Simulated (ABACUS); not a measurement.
# Run report: Ta2N, single-point calculation at one volume of an equation of state (part 2 of 2)

Continued. System: Ta2N (P-3m1, 3 atoms in the cell). Method: Kohn-Sham DFT of a periodic cell, PBE, PseudoDojo NC SR 0.4.1 PBE standard, no spin polarisation (ABACUS 3.10.1); cutoff 1360.57 eV, 10×10×6 k-mesh, fermi-dirac of 0.05 eV. The structure derives from a Materials Project entry. It belongs to a series of runs on one base structure; here: volume scaled by 1.02.

Geometry of the input (Å; fractional positions):
```
3.1335  0.0000  0.0000
-1.5667  2.7137  0.0000
0.0000  0.0000  4.9021
Ta 0.3333  0.6667  0.2547
Ta 0.6667  0.3333  0.7453
N  0.0000  0.0000  0.0000
```

## Output, continued
```
----------------------------------------------------------
 E_KohnSham     -281.1094667750      -3824.6905098817
 E_Harris       -282.3834259302      -3842.0236134111
 E_Fermi        1.4233870032         19.3661737031
----------------------------------------------------------

 LCAO ALGORITHM --------------- ION=   1  ELEC=   2--------------------------------

 Density error is 0.0702969565425
----------------------------------------------------------
     Energy           Rydberg                 eV
----------------------------------------------------------
 E_KohnSham     -281.1905531197      -3825.7937461990
 E_Harris       -282.5627701300      -3844.4637164328
 E_Fermi        1.3920011616         18.9391474204
----------------------------------------------------------

 LCAO ALGORITHM --------------- ION=   1  ELEC=   3--------------------------------

 Density error is 0.011488340095
----------------------------------------------------------
     Energy           Rydberg                 eV
----------------------------------------------------------
 E_KohnSham     -281.3237080725      -3827.6054122747
 E_Harris       -281.3058967966      -3827.3630774334
 E_Fermi        1.4002685978         19.0516316609
----------------------------------------------------------

 LCAO ALGORITHM --------------- ION=   1  ELEC=   4--------------------------------

 Density error is 0.00772714950104
----------------------------------------------------------
     Energy           Rydberg                 eV
----------------------------------------------------------
 E_KohnSham     -281.3242921294      -3827.6133587759
 E_Harris       -281.4965687975      -3829.9573030953
 E_Fermi        1.3974982366         19.0139389621
----------------------------------------------------------

 LCAO ALGORITHM --------------- ION=   1  ELEC=   5--------------------------------

 Density error is 0.000744483433178
----------------------------------------------------------
     Energy           Rydberg                 eV
----------------------------------------------------------
 E_KohnSham     -281.3255919274      -3827.6310434354
 E_Harris       -281.3138374971      -3827.4711162068
 E_Fermi        1.3980641154         19.0216381385
----------------------------------------------------------

 LCAO ALGORITHM --------------- ION=   1  ELEC=   6--------------------------------

 Density error is 0.000205118192149
----------------------------------------------------------
     Energy           Rydberg                 eV
----------------------------------------------------------
 E_KohnSham     -281.3256013234      -3827.6311712741
 E_Harris       -281.3231565648      -3827.5979086269
 E_Fermi        1.3984182004         19.0264557129
----------------------------------------------------------

 LCAO ALGORITHM --------------- ION=   1  ELEC=   7--------------------------------

 Density error is 1.79353210949e-05
----------------------------------------------------------
     Energy           Rydberg                 eV
----------------------------------------------------------
 E_KohnSham     -281.3256020223      -3827.6311807830
 E_Harris       -281.3257136398      -3827.6326994172
 E_Fermi        1.3983979351         19.0261799886
----------------------------------------------------------

 LCAO ALGORITHM --------------- ION=   1  ELEC=   8--------------------------------

 Density error is 2.94843404366e-06
----------------------------------------------------------
     Energy           Rydberg                 eV
----------------------------------------------------------
 E_KohnSham     -281.3256020281      -3827.6311808626
 E_Harris       -281.3256315904      -3827.6315830783
 E_Fermi        1.3984030961         19.0262502073
----------------------------------------------------------

 LCAO ALGORITHM --------------- ION=   1  ELEC=   9--------------------------------

 Density error is 3.32111310599e-07
----------------------------------------------------------
     Energy           Rydberg                 eV
----------------------------------------------------------
 E_KohnSham     -281.3256020282      -3827.6311808643
 E_Harris       -281.3256011777      -3827.6311692927
 E_Fermi        1.3984023194         19.0262396406
----------------------------------------------------------

 LCAO ALGORITHM --------------- ION=   1  ELEC=  10--------------------------------

 Density error is 3.11432986406e-08
----------------------------------------------------------
     Energy           Rydberg                 eV
----------------------------------------------------------
 E_KohnSham     -281.3256020284      -3827.6311808665
 E_KS(sigma->0) -281.3250901418      -3827.6242162919
 E_Harris       -281.3256014026      -3827.6311723519
 E_band         -14.6333408586       -199.0968164538
 E_one_elec     -33.9216573664       -461.5278257862
 E_Hartree      33.4166982678        454.6575047881
 E_xc           -65.3013906909       -888.4710007209
 E_Ewald        -215.5182284656      -2932.2759299983
 E_entropy(-TS) -0.0010237732        -0.0139291492
 E_descf        0.0000000000         0.0000000000
 E_exx          0.0000000000         0.0000000000
 E_Fermi        1.3984022358         19.0262385033
----------------------------------------------------------

 charge density convergence is achieved
 final etot is -3827.6311809 eV
 EFERMI = 19.026238503 eV

 STATE ENERGY(eV) AND OCCUPATIONS    NSPIN == 1
 1/72 kpoint (Cartesian) = 0.0000 0.0000 0.0000 (1177 pws)
       1       -49.7581     0.00333333
       2       -49.6889     0.00333333
       3       -16.6866     0.00333333
       4       -16.0313     0.00333333
       5       -16.0313     0.00333333
       6       -15.9138     0.00333333
       7       -15.9138     0.00333333
       8       -15.7994     0.00333333
       9        1.72387     0.00333333
      10        10.7657     0.00333333
      11        13.0775     0.00333333
      12        13.0775     0.00333333
      13        14.0775     0.00333333
      14        18.3964     0.00333332
      15        18.8074     0.00329196
      16        18.8074     0.00329196
      17        19.2887    1.74085e-05
      18        19.2969    1.47969e-05
      19        19.2969    1.47969e-05
      20        20.1625    4.50435e-13

 2/72 kpoint (Cartesian) = -0.031913 0.018425 0.0000 (1181 pws)
       1       -49.7535      0.0200000
       2       -49.6874      0.0200000
       3       -16.6594      0.0200000
       4       -16.0849      0.0200000
       5       -16.0507      0.0200000
       6       -15.9674      0.0200000
       7       -15.9183      0.0200000
       8       -15.8101      0.0200000
       9        1.82201      0.0200000
      10        10.9894      0.0200000
      11        12.3884      0.0200000
      12        13.0792      0.0200000
      13        14.7007      0.0200000
      14        17.6040      0.0200000
      15        18.3496      0.0200000
      16        19.0063      0.0119650
      17        19.0122      0.0113906
      18        19.0741     0.00554965
      19        20.2580    4.00160e-13
      20        20.7729    1.34928e-17

 3/72 kpoint (Cartesian) = -0.063827 0.036850 0.0000 (1180 pws)
       1       -49.7413      0.0200000
       2       -49.6838      0.0200000
       3       -16.5834      0.0200000
       4       -16.2261      0.0200000
       5       -16.1014      0.0200000
       6       -16.0979      0.0200000
       7       -15.9331      0.0200000
       8       -15.8439      0.0200000
       9        2.06257      0.0200000
      10        11.4358      0.0200000
      11        11.6786      0.0200000
      12        13.0448      0.0200000
      13        15.2876      0.0200000
      14        16.5521      0.0200000
      15        17.6254      0.0200000
      16        18.9673      0.0152966
      17        19.6291    1.16089e-07
      18        19.8400    1.70892e-09
      19        20.6345    2.14832e-16
      20        21.7361    5.79793e-26

 4/72 kpoint (Cartesian) = -0.095740 0.055276 0.0000 (1178 pws)
       1       -49.7251      0.0200000
       2       -49.6804      0.0200000
       3       -16.4806      0.0200000
       4       -16.3954      0.0200000
       5       -16.2563      0.0200000
       6       -16.1523      0.0200000
       7       -15.9552      0.0200000
       8       -15.9008      0.0200000
       9        2.31803      0.0200000
      10        10.9818      0.0200000
      11        12.1915      0.0200000
      12        12.9393      0.0200000
      13        15.1751      0.0200000
      14        16.2625      0.0200000
      15        17.2346      0.0200000
      16        19.4711    2.73370e-06
      17        20.4680    5.99994e-15
      18        20.9856    1.91578e-19
      19        21.0693    3.59367e-20
      20        22.5762    2.92805e-33

 5/72 kpoint (Cartesian) = -0.12765 0.073701 0.0000 (1171 pws)
       1       -49.7100      0.0200000
       2       -49.6796      0.0200000
       3       -16.5501      0.0200000
       4       -16.3765      0.0200000
       5       -16.3521      0.0200000
       6       -16.1941      0.0200000
       7       -15.9747      0.0200000
       8       -15.9723      0.0200000
       9        2.48327      0.0200000
      10        10.7322      0.0200000
      11        12.5141      0.0200000
      12        12.8197      0.0200000
      13        14.7711      0.0200000
      14        16.3769      0.0200000
      15        17.4266      0.0200000
      16        20.3169    1.23203e-13
      17        20.7461    2.30426e-17
      18        21.9530    7.58145e-28
      19        22.2055    4.86082e-30
      20        23.0597    1.84680e-37

 6/72 kpoint (Cartesian) = 0.15957 0.27638 0.0000 (1161 pws)
       1       -49.7031      0.0100000
       2       -49.6804      0.0100000
       3       -16.6026      0.0100000
       4       -16.4200      0.0100000
       5       -16.2950      0.0100000
       6       -16.2097      0.0100000
       7       -16.0150      0.0100000
       8       -15.9824      0.0100000
       9        2.53657      0.0100000
      10        10.6674      0.0100000
      11        12.5919      0.0100000
      12        12.7680      0.0100000
      13        14.6077      0.0100000
      14        16.4340      0.0100000
      15        17.6265      0.0100000
      16        20.7493    1.08046e-17
      17        20.8469    1.53515e-18
      18        22.6374    4.30252e-34
      19        22.8845    3.07384e-36
      20        23.0888    5.16128e-38

[... levels at 66 further k points ...]

 correction force for each atom along direction 1 is -3.97487e-14
 correction force for each atom along direction 2 is -1.15980e-14
 correction force for each atom along direction 3 is -3.86920e-14
------------------------------------------------------------------------------------------
 TOTAL-FORCE (eV/Angstrom)
------------------------------------------------------------------------------------------
                       Ta1         0.0000000000         0.0000000000         0.0198842641
                       Ta2         0.0000000000         0.0000000000        -0.0198842641
                        N1         0.0000000000         0.0000000000         0.0000000000
------------------------------------------------------------------------------------------

----------------------------------------------------------------
 TOTAL-STRESS (KBAR)
----------------------------------------------------------------
       -63.2440886606         0.0000000012        -0.0000000000
         0.0000000012       -63.2440886634         0.0000000000
        -0.0000000000         0.0000000000       -51.8291243191
----------------------------------------------------------------
 TOTAL-PRESSURE: -59.439101 KBAR

 --------------------------------------------
 !FINAL_ETOT_IS -3827.6311808664927412 eV
 --------------------------------------------
```

## Standard output
```
ABACUS v3.10.1

               Atomic-orbital Based Ab-initio Computation at UStc

%%%%%%%%%%%%%%%%%%%%%%%%%%%%%%%%%%%%%%%%%%%%%%%%%%%%%%%%%%%%%%%%%%%%%%%%%%%%%%%%%%%%%%%%%%%%%%%%%%%%%%%%%
 Warning: the number of valence electrons in pseudopotential > 5 for Ta: [Xe] 4f14 5d3 6s2
 Pseudopotentials with additional electrons can yield (more) accurate outcomes, but may be less efficient.
 If you're confident that your chosen pseudopotential is appropriate, you can safely ignore this warning.
%%%%%%%%%%%%%%%%%%%%%%%%%%%%%%%%%%%%%%%%%%%%%%%%%%%%%%%%%%%%%%%%%%%%%%%%%%%%%%%%%%%%%%%%%%%%%%%%%%%%%%%%%

 UNIFORM GRID DIM        : 40 * 40 * 60
 UNIFORM GRID DIM(BIG)   : 8 * 8 * 20
 ---------------------------------------------------------
 Self-consistent calculations for electrons
 ---------------------------------------------------------
 SPIN    KPOINTS         PROCESSORS  THREADS     NBASE
 1       72              4           4           65
 ---------------------------------------------------------
 Use Systematically Improvable Atomic bases
 ---------------------------------------------------------
 ELEMENT ORBITALS        NBASE       NATOM       XC
 Ta      3s2p2d1f-7au    26          2
 N       2s2p1d-6au      13          1
 ---------------------------------------------------------
 Initial plane wave basis and FFT box
 ---------------------------------------------------------
 -------------------------------------------
 SELF-CONSISTENT :
 -------------------------------------------
 START CHARGE      : atomic
 ITER       ETOT/eV          EDIFF/eV         DRHO
 GE1     -3.82469051e+03   0.00000000e+00   8.8811e-02
 GE2     -3.82579375e+03  -1.10323632e+00   7.0297e-02
 GE3     -3.82760541e+03  -1.81166608e+00   1.1488e-02
 GE4     -3.82761336e+03  -7.94650123e-03   7.7271e-03
 GE5     -3.82763104e+03  -1.76846594e-02   7.4448e-04
 GE6     -3.82763117e+03  -1.27838787e-04   2.0512e-04
 GE7     -3.82763118e+03  -9.50880514e-06   1.7935e-05
 GE8     -3.82763118e+03  -7.96542084e-08   2.9484e-06
 GE9     -3.82763118e+03  -1.66898509e-09   3.3211e-07
 GE10    -3.82763118e+03  -2.21809511e-09   3.1143e-08
----------------------------------------------------------------
 TOTAL-STRESS (KBAR)
----------------------------------------------------------------
       -63.2440886606         0.0000000012        -0.0000000000
         0.0000000012       -63.2440886634         0.0000000000
        -0.0000000000         0.0000000000       -51.8291243191
----------------------------------------------------------------
 TOTAL-PRESSURE: -59.439101 KBAR
```

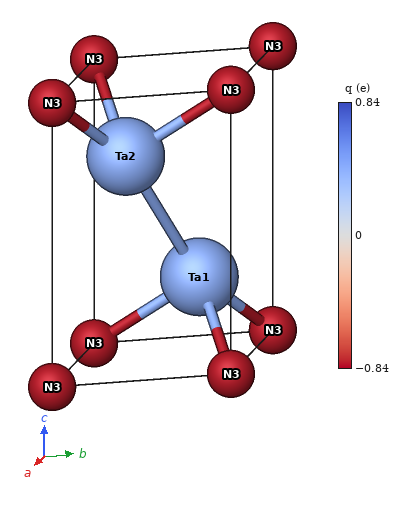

Fig. 1: Mulliken charges, as the colour of each atom (ball-and-stick view of the cell of the calculation, seen slightly off an axis; atoms are numbered from 1 in the order of the input). By element: Ta +0.40 and N −0.80 e.

Hardware: 4 MPI ranks of Intel Xeon Platinum 8581C (Emerald Rapids). The host was shared with other jobs.
